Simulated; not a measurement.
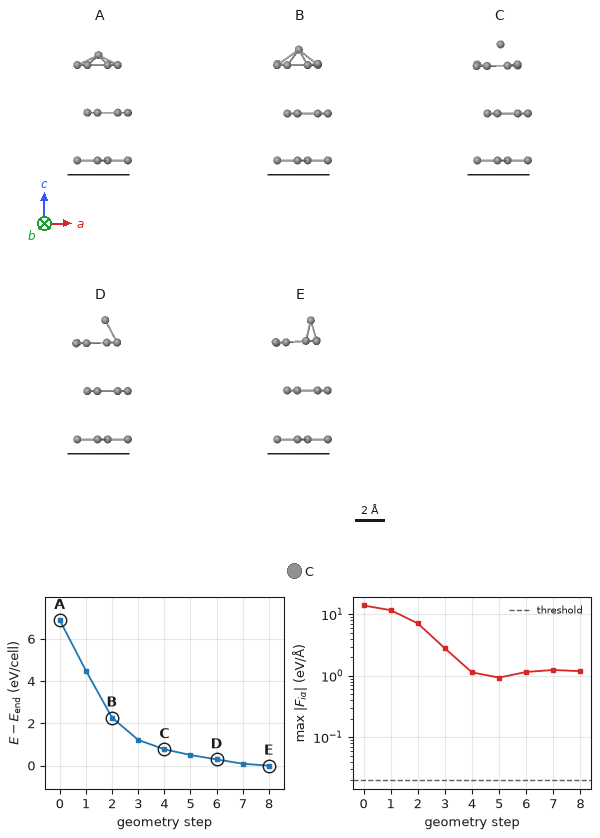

Frames of a constrained relaxation of a slab of composition C (cut from the R-3m phase), marked on the history of the run. Style: ball-and-stick. Shown: the 1 × 2 repeat of the cell, outlined in the plane, without the vacuum (origin shifted), along the b axis.

Case: C put near a hollow C-C site. The slab is the (0 0 1) face of C with C on it. 8 atoms are held fixed.

Computed with DFT PBE+D3(BJ), scalar-relativistic, plane waves, PAW. Settings: plane-wave cutoff 420 eV; k-point mesh 6 × 6 × 1; occupations gaussian; smearing width 0.05 eV; collinear spin; dipole correction; atoms relaxed in a fixed cell; force threshold 0.02 eV/Å; at most 70 steps.

### What happens along the run?

The run was cut off at its time limit before the relaxation converged, so the last structure is only a point on the way. A C atom moves most: 1.29 Å at 42° to the normal (+c side). The cell doesn't change. Among the contacts that change: C–C 1.649 → 2.902 Å, C–C 1.619 → 2.635 Å, C–C 1.556 → 1.931 Å, C–C 1.525 → 1.472 Å. Near contacts open, among them: C–C (1.65 → 2.90 Å). Among the angles between lasting bonds that change: C–C–C 152.5° → 113.1°, C–C–C 65.7° → 103.4°, C–C–C 153.2° → 117.7°. Over 8 geometry steps the energy falls by 6.895 eV per cell of the calculation. The largest force component goes from 14 to 1.2 eV/Å. The program noted that the starting moments weren't kept. Cost: 23 min on 4 threads of Intel(R) Xeon(R) Processor @ 2.50GHz (Skylake/Cascade Lake), with other jobs on the host, peak memory 2 GiB. From step 0 to 2: a C atom moves most (0.39 Å), energy −4.617 eV per cell of the calculation. From step 2 to 4: a C atom moves most (0.39 Å), energy −1.501 eV per cell of the calculation. From step 4 to 6: a C atom moves most (0.40 Å), energy −0.480 eV per cell of the calculation. From step 6 to 8: a C atom moves most (0.39 Å), energy −0.297 eV per cell of the calculation.

Limits of the set-up: the periodic images lie only 4.9 Å apart, so the values are limited by the cell's size.
